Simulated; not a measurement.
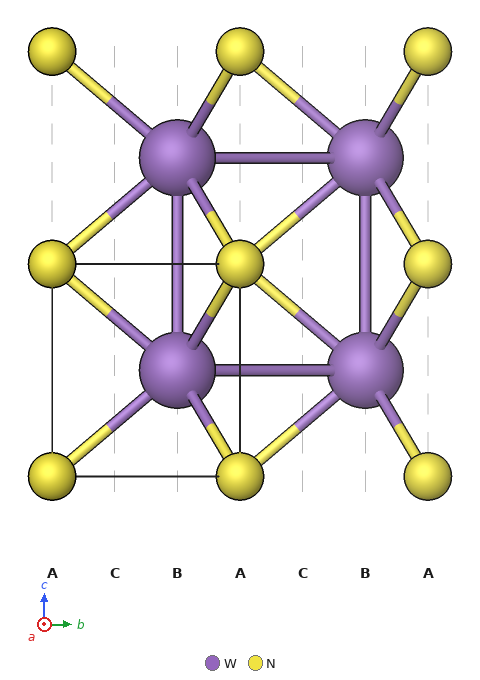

The picture looks along a close-packed row of the hexagonal mesh; c points upwards. The dashed lines mark the three columns A (0, 0), B (1/3, 2/3) and C (2/3, 1/3). The sequence starts with the first layer at or above the cell's origin.

System WN; source of the atomic positions: a calculation's input that goes back to an entry of the Crystallography Open Database (an earlier step may have relaxed or displaced it).

Question: List the layers of one repeat.

Answer: N(A) – W(B) (two layers in 2.83 Å).

Timing: the PBEsol single point behind this (18 atoms in its input) took 4.7 s of wall time on 4 threads (processor not recorded). The program was a development build.
